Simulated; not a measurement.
# Run report: Ge7H2, geometry relaxation (part 3 of 3)

The same run, continued: Ge7H2 (slab, 36 atoms in the cell); DFT LDA, scalar-relativistic, plane waves, PAW, no spin polarisation; cutoff 420 eV, 3×3×1 k-mesh, Gaussian smearing of 0.05 eV. The structure derives from an entry of the Crystallography Open Database. The input holds or restrains some coordinates.

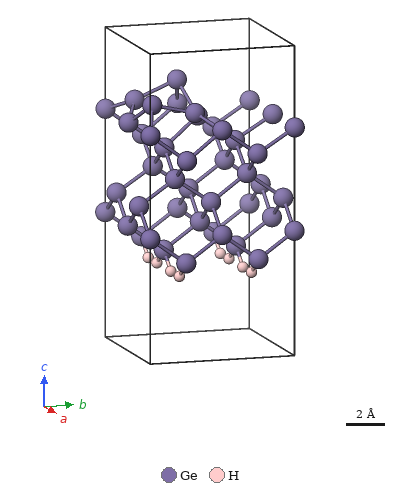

**Figure 1.** The geometry at step 3 of the log (ball-and-stick view of the cell of the calculation, with the vacuum cut short, seen slightly off an axis).

### Output, continued
```
  k-point 3: bands = ["-23.6768", "-23.6543", "-23.6512", "-23.6395", "-23.6279", "-23.6235", "-23.6206", "-23.6169", "-23.6095", "-23.5849", "-23.5832", "-23.5781", "-23.5735", "-23.5705", "-23.5528", "-23.5523", "-23.5435", "-23.5405", "-23.5337", "-23.5284", "-23.5267", "-23.5240", "-23.5206", "-23.5143", "-23.5100", "-23.5080", "-23.5049", "-23.4984", "-23.4923", "-23.4908", "-23.4814", "-23.4777", "-23.4706", "-23.4636", "-23.4568", "-23.4514", "-23.4447", "-23.4408", "-23.4309", "-23.4273",
      "-23.4204", "-23.4169", "-23.4114", "-23.4054", "-23.3971", "-23.3911", "-23.3873", "-23.3858", "-23.3815", "-23.3789", "-23.3760", "-23.3740", "-23.3697", "-23.3680", "-23.3632", "-23.3603", "-23.3535", "-23.3515", "-23.3473", "-23.3427", "-23.3383", "-23.3361", "-23.3341", "-23.3292", "-23.3257", "-23.3226", "-23.3206", "-23.3141", "-23.3131", "-23.3114", "-23.3072", "-23.3047", "-23.3027", "-23.2963", "-23.2920", "-23.2898", "-23.2867", "-23.2837", "-23.2795", "-23.2750",
      "-23.2728", "-23.2709", "-23.2650", "-23.2612", "-23.2595", "-23.2558", "-23.2534", "-23.2501", "-23.2484", "-23.2459", "-23.2418", "-23.2396", "-23.2373", "-23.2301", "-23.2265", "-23.2255", "-23.2197", "-23.2012", "-23.1966", "-23.1945", "-23.1885", "-23.1855", "-23.1743", "-23.1676", "-23.1615", "-23.1539", "-23.1519", "-23.1461", "-23.1392", "-23.1211", "-23.1162", "-23.1134", "-23.1068", "-23.1003", "-23.0935", "-23.0911", "-23.0820", "-23.0788", "-23.0756", "-23.0739",
      "-23.0712", "-23.0678", "-23.0274", "-23.0272", "-23.0252", "-23.0239", "-23.0199", "-23.0190", "-23.0040", "-23.0001", "-22.9985", "-22.9979", "-22.9901", "-22.9888", "-22.9871", "-22.9751", "-22.9696", "-22.9671", "-22.9566", "-22.9483", "-11.0331", "-10.4126", "-10.3480", "-10.1420", "-9.7890", "-9.5957", "-9.5302", "-9.1646", "-9.0678", "-8.8390", "-8.6161", "-8.2699", "-8.0603", "-7.7507", "-7.7071", "-7.3627", "-6.6587", "-6.4705", "-6.3072", "-6.0691",
      "-5.8472", "-5.5214", "-5.2142", "-4.9425", "-4.8178", "-4.4462", "-3.9398", "-3.8166", "-3.5685", "-3.1028", "-2.9804", "-2.9285", "-2.7471", "-2.5449", "-2.4603", "-2.3182", "-2.2827", "-2.2219", "-1.9430", "-1.8109", "-1.7514", "-1.6992", "-1.6162", "-1.3704", "-1.2583", "-1.1151", "-1.0552", "-1.0372", "-0.9979", "-0.8212", "-0.7474", "-0.7172", "-0.5444", "-0.4359", "-0.3435", "-0.1409", "-0.0207", "0.1853", "0.5206", "1.0556",
      "1.9626", "2.1666", "2.7192", "2.8932", "3.0885", "3.2948", "3.4064", "3.4594", "3.6187", "3.7660", "3.8615", "3.9019", "4.0105", "4.0776", "4.1893", "4.2788", "4.3536", "4.4394", "4.5813", "4.6143", "4.6799", "4.7581", "4.8345", "4.9787", "5.0012", "5.0944", "5.1299", "5.2302", "5.4045", "5.4511", "5.5391", "5.6351", "5.8030", "5.8671", "5.9947", "6.0280", "6.1634", "6.2357", "6.3701", "6.4260"]
--- Relaxed structure (4 steps of the walk, 4 accepted, 0 SCFs on fresh bases) ---
  F+E_penalty+E_count = -118157.55338410 eV   max|allowed force component| = 2.126e-2 eV/Å
  atoms:
    - { symbol: Ge, position: [0.5, 0.25, 0.22111863229999998] }
    - { symbol: Ge, position: [0.5, 0.75, 0.22111863229999998] }
    - { symbol: Ge, position: [0.0, 0.25, 0.22111863229999998] }
    - { symbol: Ge, position: [0.0, 0.75, 0.22111863229999998] }
    - { symbol: Ge, position: [0.5, 0.5, 0.28445833719999997] }
    - { symbol: Ge, position: [0.5, 0.0, 0.28445833719999997] }
    - { symbol: Ge, position: [0.0, 0.5, 0.28445833719999997] }
    - { symbol: Ge, position: [0.0, 0.0, 0.28445833719999997] }
    - { symbol: Ge, position: [0.75, 0.5, 0.34779804219999993] }
    - { symbol: Ge, position: [0.75, 0.0, 0.34779804219999993] }
    - { symbol: Ge, position: [0.25, 0.5, 0.34779804219999993] }
    - { symbol: Ge, position: [0.25, 0.0, 0.34779804219999993] }
    - { symbol: Ge, position: [0.75, 0.7481639158074208, 0.4125430627938688] }
    - { symbol: Ge, position: [0.75, 0.24967340127870732, 0.40822252974958495] }
    - { symbol: Ge, position: [0.25, 0.7502386369201212, 0.4117027758264401] }
    - { symbol: Ge, position: [0.25, 0.2514095392982766, 0.4067488844399944] }
    - { symbol: Ge, position: [0.001695015568249551, 0.7440103598597648, 0.47609163887053557] }
    - { symbol: Ge, position: [0.0017512078720020347, 0.254146286770211, 0.4680396695041666] }
    - { symbol: Ge, position: [0.49830498443175053, 0.7440103598597648, 0.47609163887053557] }
    - { symbol: Ge, position: [0.498248792127998, 0.254146286770211, 0.4680396695041666] }
    - { symbol: Ge, position: [-0.0054448951801921944, 0.003905978892982951, 0.5336209339902651] }
    - { symbol: Ge, position: [0.023521340767623668, 0.4922981036092525, 0.5390733794494336] }
    - { symbol: Ge, position: [0.5054448951801921, 0.003905978892982951, 0.5336209339902651] }
    - { symbol: Ge, position: [0.47647865923237637, 0.4922981036092525, 0.5390733794494336] }
    - { symbol: Ge, position: [0.25, 0.12632002242241575, 0.5695641163] }
    - { symbol: Ge, position: [0.25, 0.41879030067366063, 0.6126282428554355] }
    - { symbol: Ge, position: [0.75, 0.09162447119040741, 0.5899794769999999] }
    - { symbol: Ge, position: [0.75, 0.38801435727166594, 0.5651143047122282] }
    - { symbol: H, position: [0.3457176665, 0.25, 0.179674859] }
    - { symbol: H, position: [0.6542823335, 0.25, 0.179674859] }
    - { symbol: H, position: [0.6539597756, 0.75, 0.1794212522] }
    - { symbol: H, position: [0.3460402244, 0.75, 0.1794212522] }
    - { symbol: H, position: [-0.1542823335, 0.25, 0.179674859] }
    - { symbol: H, position: [0.1542823335, 0.25, 0.179674859] }
    - { symbol: H, position: [0.1539597756, 0.75, 0.1794212522] }
    - { symbol: H, position: [-0.1539597756, 0.75, 0.1794212522] }
```

### Trajectory as extended XYZ (Å, eV, eV/Å), 4 frames, from step=1 to step=4
```
36
Lattice="7.9505 0.0000 0.0000 0.0000 7.9505 0.0000 0.0000 0.0000 22.1892" Properties=species:S:1:pos:R:3:forces:R:3 step=1 energy=-118157.48447
Ge    3.9752    1.9876    4.9064    0.0127   0.0119   0.3391
Ge    3.9752    5.9628    4.9064    0.0310  -0.0126   0.2524
Ge    0.0000    1.9876    4.9064   -0.0127   0.0119   0.3391
Ge    0.0000    5.9628    4.9064   -0.0310  -0.0126   0.2524
Ge    3.9752    3.9752    6.3119   -0.0206   0.1182  -0.2183
Ge    3.9752    0.0000    6.3119   -0.0182  -0.1146  -0.2112
Ge    0.0000    3.9752    6.3119    0.0206   0.1182  -0.2183
Ge    0.0000    0.0000    6.3119    0.0182  -0.1146  -0.2112
Ge    5.9628    3.9752    7.7174    0.0000   0.1567  -0.0996
Ge    5.9628    0.0000    7.7174    0.0000  -0.2588  -0.0340
Ge    1.9876    3.9752    7.7174    0.0000   0.3437  -0.3794
Ge    1.9876    0.0000    7.7174    0.0000  -0.2549  -0.2688
Ge    5.9628    5.9528    9.1709    0.0000  -0.0213  -0.0033
Ge    5.9628    1.9819    9.0755    0.0000   0.0371   0.0016
Ge    1.9876    5.9652    9.1450    0.0000   0.0025   0.0141
Ge    1.9876    1.9976    9.0228    0.0000  -0.0058   0.0161
Ge    0.0198    5.9228   10.5901   -0.0552  -0.0050  -0.0500
Ge    0.0307    2.0168   10.4043   -0.0844   0.0855  -0.0700
Ge    3.9554    5.9228   10.5901    0.0552  -0.0050  -0.0500
Ge    3.9445    2.0168   10.4043    0.0844   0.0855  -0.0700
Ge   -0.0131    0.0455   11.8768   -0.4068  -0.3686  -0.2527
Ge    0.1948    3.9120   11.9850   -0.0467   0.0253  -0.0079
Ge    3.9883    0.0455   11.8768    0.4068  -0.3686  -0.2527
Ge    3.7804    3.9120   11.9850    0.0467   0.0253  -0.0079
Ge    1.9876    0.9737   12.6382    0.0000   0.7990   0.8229
Ge    1.9876    3.3950   13.6533    0.0000  -0.4398  -0.2437
Ge    5.9628    0.7184   13.0912    0.0000   0.0310   0.6349
Ge    5.9628    3.0690   12.5577    0.0000   0.1309  -0.0289
H     2.7486    1.9876    3.9868   -0.0013  -0.0045  -0.0037
H     5.2018    1.9876    3.9868    0.0008  -0.0027  -0.0089
H     5.1993    5.9628    3.9812   -0.0108   0.0089   0.0006
H     2.7512    5.9628    3.9812    0.0123  -0.0019   0.0151
H    -1.2266    1.9876    3.9868   -0.0008  -0.0027  -0.0089
H     1.2266    1.9876    3.9868    0.0013  -0.0045  -0.0037
H     1.2241    5.9628    3.9812   -0.0123  -0.0019   0.0151
H    -1.2241    5.9628    3.9812    0.0108   0.0089   0.0006
36
Lattice="7.9505 0.0000 0.0000 0.0000 7.9505 0.0000 0.0000 0.0000 22.1892" Properties=species:S:1:pos:R:3:forces:R:3 step=2 energy=-118157.54947
Ge    3.9752    1.9876    4.9064    0.0176   0.0164   0.3422
Ge    3.9752    5.9628    4.9064    0.0289  -0.0174   0.2482
Ge    0.0000    1.9876    4.9064   -0.0176   0.0164   0.3422
Ge    0.0000    5.9628    4.9064   -0.0289  -0.0174   0.2482
Ge    3.9752    3.9752    6.3119   -0.0233   0.1293  -0.2268
Ge    3.9752    0.0000    6.3119   -0.0206  -0.1251  -0.2223
Ge    0.0000    3.9752    6.3119    0.0233   0.1293  -0.2268
Ge    0.0000    0.0000    6.3119    0.0206  -0.1251  -0.2223
Ge    5.9628    3.9752    7.7174    0.0000   0.1373  -0.2585
Ge    5.9628    0.0000    7.7174    0.0000  -0.2211  -0.1390
Ge    1.9876    3.9752    7.7174    0.0000   0.3182  -0.4395
Ge    1.9876    0.0000    7.7174    0.0000  -0.2323  -0.3094
Ge    5.9628    5.9507    9.1498    0.0000  -0.0229  -0.0060
Ge    5.9628    1.9851    9.0603    0.0000   0.0024   0.0043
Ge    1.9876    5.9646    9.1355    0.0000   0.0031  -0.0145
Ge    1.9876    1.9978    9.0202    0.0000   0.0177   0.0294
Ge    0.0096    5.9162   10.5584    0.0417   0.0236   0.0440
Ge    0.0195    2.0225   10.3848   -0.0430  -0.0296   0.0017
Ge    3.9656    5.9162   10.5584   -0.0417   0.0236   0.0440
Ge    3.9557    2.0225   10.3848    0.0430  -0.0296   0.0017
Ge   -0.0346    0.0314   11.8438   -0.1433  -0.0234  -0.0428
Ge    0.1885    3.9169   11.9574   -0.0199  -0.0136   0.0213
Ge    4.0098    0.0314   11.8438    0.1433  -0.0234  -0.0428
Ge    3.7867    3.9169   11.9574    0.0199  -0.0136   0.0213
Ge    1.9876    0.9954   12.6382    0.0000   0.0431   0.2571
Ge    1.9876    3.3164   13.5851    0.0000   0.0724   0.0329
Ge    5.9628    0.7359   13.0912    0.0000  -0.0640   0.5435
Ge    5.9628    3.0906   12.5449    0.0000   0.0238  -0.0408
H     2.7486    1.9876    3.9868   -0.0010  -0.0065  -0.0016
H     5.2018    1.9876    3.9868   -0.0004  -0.0043  -0.0086
H     5.1993    5.9628    3.9812   -0.0109   0.0118   0.0003
H     2.7512    5.9628    3.9812    0.0124  -0.0002   0.0148
H    -1.2266    1.9876    3.9868    0.0004  -0.0043  -0.0086
H     1.2266    1.9876    3.9868    0.0010  -0.0065  -0.0016
H     1.2241    5.9628    3.9812   -0.0124  -0.0002   0.0148
H    -1.2241    5.9628    3.9812    0.0109   0.0118   0.0003
36
Lattice="7.9505 0.0000 0.0000 0.0000 7.9505 0.0000 0.0000 0.0000 22.1892" Properties=species:S:1:pos:R:3:forces:R:3 step=3 energy=-118157.55338
Ge    3.9752    1.9876    4.9064    0.0165   0.0163   0.3416
Ge    3.9752    5.9628    4.9064    0.0302  -0.0174   0.2484
Ge    0.0000    1.9876    4.9064   -0.0165   0.0163   0.3416
Ge    0.0000    5.9628    4.9064   -0.0302  -0.0174   0.2484
Ge    3.9752    3.9752    6.3119   -0.0232   0.1282  -0.2251
Ge    3.9752    0.0000    6.3119   -0.0212  -0.1240  -0.2209
Ge    0.0000    3.9752    6.3119    0.0232   0.1282  -0.2251
Ge    0.0000    0.0000    6.3119    0.0212  -0.1240  -0.2209
Ge    5.9628    3.9752    7.7174    0.0000   0.1511  -0.2581
Ge    5.9628    0.0000    7.7174    0.0000  -0.2562  -0.1261
Ge    1.9876    3.9752    7.7174    0.0000   0.3033  -0.4226
Ge    1.9876    0.0000    7.7174    0.0000  -0.2052  -0.2884
Ge    5.9628    5.9482    9.1540    0.0000  -0.0042   0.0037
Ge    5.9628    1.9850    9.0581    0.0000   0.0101  -0.0156
Ge    1.9876    5.9647    9.1353    0.0000   0.0010  -0.0047
Ge    1.9876    1.9988    9.0254    0.0000   0.0050   0.0103
Ge    0.0135    5.9152   10.5641    0.0087   0.0022  -0.0031
Ge    0.0139    2.0206   10.3854    0.0071  -0.0172  -0.0054
Ge    3.9618    5.9152   10.5641   -0.0087   0.0022  -0.0031
Ge    3.9613    2.0206   10.3854   -0.0071  -0.0172  -0.0054
Ge   -0.0433    0.0311   11.8406   -0.0212   0.0077  -0.0139
Ge    0.1870    3.9140   11.9616    0.0028  -0.0002   0.0118
Ge    4.0185    0.0311   11.8406    0.0212   0.0077  -0.0139
Ge    3.7882    3.9140   11.9616   -0.0028  -0.0002   0.0118
Ge    1.9876    1.0043   12.6382    0.0000   0.0021   0.2374
Ge    1.9876    3.3296   13.5937    0.0000   0.0123  -0.0002
Ge    5.9628    0.7285   13.0912    0.0000  -0.0153   0.5907
Ge    5.9628    3.0849   12.5394    0.0000   0.0022  -0.0031
H     2.7486    1.9876    3.9868   -0.0012  -0.0064  -0.0020
H     5.2018    1.9876    3.9868   -0.0004  -0.0042  -0.0084
H     5.1993    5.9628    3.9812   -0.0110   0.0118   0.0004
H     2.7512    5.9628    3.9812    0.0124   0.0000   0.0153
H    -1.2266    1.9876    3.9868    0.0004  -0.0042  -0.0084
H     1.2266    1.9876    3.9868    0.0012  -0.0064  -0.0020
H     1.2241    5.9628    3.9812   -0.0124   0.0000   0.0153
H    -1.2241    5.9628    3.9812    0.0110   0.0118   0.0004
36
Lattice="7.9505 0.0000 0.0000 0.0000 7.9505 0.0000 0.0000 0.0000 22.1892" Properties=species:S:1:pos:R:3:forces:R:3 step=4 energy=-118157.55338
Ge    3.9752    1.9876    4.9064    0.0165   0.0163   0.3415
Ge    3.9752    5.9628    4.9064    0.0301  -0.0174   0.2484
Ge    0.0000    1.9876    4.9064   -0.0165   0.0163   0.3415
Ge    0.0000    5.9628    4.9064   -0.0301  -0.0174   0.2484
Ge    3.9752    3.9752    6.3119   -0.0232   0.1282  -0.2251
Ge    3.9752    0.0000    6.3119   -0.0212  -0.1240  -0.2209
Ge    0.0000    3.9752    6.3119    0.0232   0.1282  -0.2251
Ge    0.0000    0.0000    6.3119    0.0212  -0.1240  -0.2209
Ge    5.9628    3.9752    7.7174    0.0000   0.1511  -0.2581
Ge    5.9628    0.0000    7.7174    0.0000  -0.2562  -0.1261
Ge    1.9876    3.9752    7.7174    0.0000   0.3033  -0.4226
Ge    1.9876    0.0000    7.7174    0.0000  -0.2052  -0.2885
Ge    5.9628    5.9482    9.1540    0.0000  -0.0043   0.0037
Ge    5.9628    1.9850    9.0581    0.0000   0.0103  -0.0155
Ge    1.9876    5.9647    9.1353    0.0000   0.0009  -0.0047
Ge    1.9876    1.9988    9.0254    0.0000   0.0051   0.0103
Ge    0.0135    5.9152   10.5641    0.0087   0.0022  -0.0031
Ge    0.0139    2.0206   10.3854    0.0071  -0.0171  -0.0054
Ge    3.9618    5.9152   10.5641   -0.0087   0.0022  -0.0031
Ge    3.9613    2.0206   10.3854   -0.0071  -0.0171  -0.0054
Ge   -0.0433    0.0311   11.8406   -0.0213   0.0077  -0.0139
Ge    0.1870    3.9140   11.9616    0.0028  -0.0002   0.0118
Ge    4.0185    0.0311   11.8406    0.0213   0.0077  -0.0139
Ge    3.7882    3.9140   11.9616   -0.0028  -0.0002   0.0118
Ge    1.9876    1.0043   12.6382    0.0000   0.0021   0.2374
Ge    1.9876    3.3296   13.5937    0.0000   0.0124  -0.0002
Ge    5.9628    0.7285   13.0912    0.0000  -0.0152   0.5906
Ge    5.9628    3.0849   12.5394    0.0000   0.0021  -0.0032
H     2.7486    1.9876    3.9868   -0.0012  -0.0064  -0.0020
H     5.2018    1.9876    3.9868   -0.0004  -0.0042  -0.0084
H     5.1993    5.9628    3.9812   -0.0110   0.0118   0.0004
H     2.7512    5.9628    3.9812    0.0124   0.0000   0.0153
H    -1.2266    1.9876    3.9868    0.0004  -0.0042  -0.0084
H     1.2266    1.9876    3.9868    0.0012  -0.0064  -0.0020
H     1.2241    5.9628    3.9812   -0.0124   0.0000   0.0153
H    -1.2241    5.9628    3.9812    0.0110   0.0118   0.0004
```

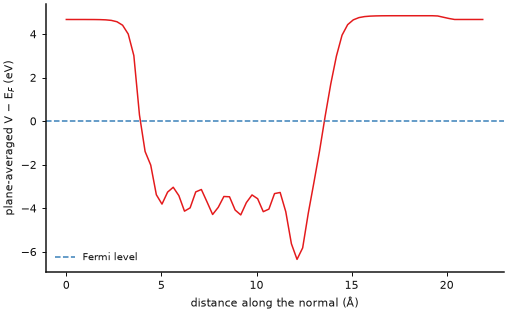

**Figure 2.** Plane average of the electrostatic potential energy of an electron across the cell, from the Fermi level. The vacuum level lies 4.84 eV above the Fermi level on the upper side and 4.66 eV on the lower.

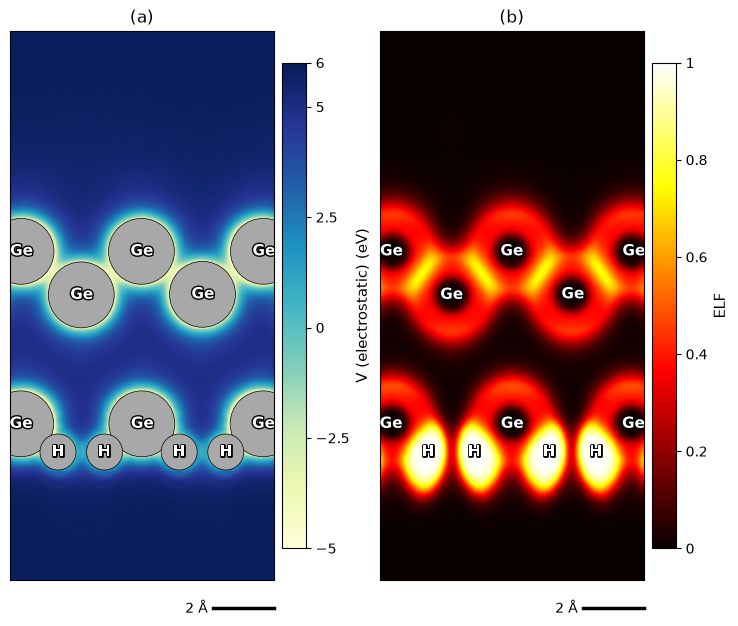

**Figure 3.** (a) electrostatic potential energy of an electron; (b) electron localisation function on the (010) plane of the calculation cell, a cut from vacuum to vacuum. Grey discs, where drawn, cover atomic cores. Ge–H (1.53 Å): the ELF climbs to about 1 towards the hydrogen, as it does in any bond to H. Ge–Ge (2.44 Å): the ELF peaks at about 0.75 between the atoms, as expected for localised, shared-pair bonding. Ge–Ge (2.45 Å): the ELF peaks at about 0.75 between the atoms, which marks a shared electron pair. In a PAW calculation such maps are meaningful between the atoms, not at the nuclei.

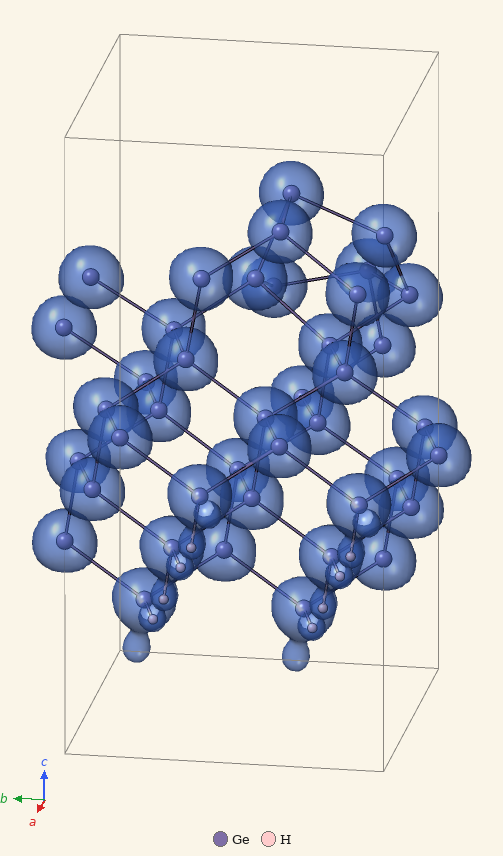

**Figure 4.** Isosurface of the valence electron density at 0.8 e/Å³ (blue), seen at an oblique angle. Sticks mark near contacts. At this value the density breaks into separate islands; it holds about 70 % of the electrons treated as valence (semicore included). It is pinched off along the Ge–Ge (2.37 Å), Ge–Ge (2.41 Å) and Ge–Ge (2.46 Å) contacts. On the grid the lowest density along these lines, outside the cores, is 0.91 e/Å³ (Ge–H, 1.53 Å), 0.56 e/Å³ (Ge–Ge, 2.37 Å), 0.51 e/Å³ (Ge–Ge, 2.41 Å) and 0.49 e/Å³ (Ge–Ge, 2.46 Å).

### Key numbers

- outcome: converged under the restraints of the input
- electrons treated: 400
- free energy: −118157.5534 eV
- work function, top face: 4.84 eV
- work function, bottom face: 4.66 eV
- Fermi energy: 1.065 eV
- gap on the k-point mesh: none (metallic)
- final volume: 1402.57 Å³
- work function (upper face): 4.84 eV
- largest force (length of the vector) at the end, held atoms and coordinates included: 0.591 eV/Å
- wall time: 4.9 min (CPU time 17 min)
- peak memory: 5 GiB

### Notes

Warnings of the run: the exchange-correlation potential is rough where the density is thin.

Hardware used: 4 threads of Arm Neoverse V1. The host was shared, and the program was a development build.
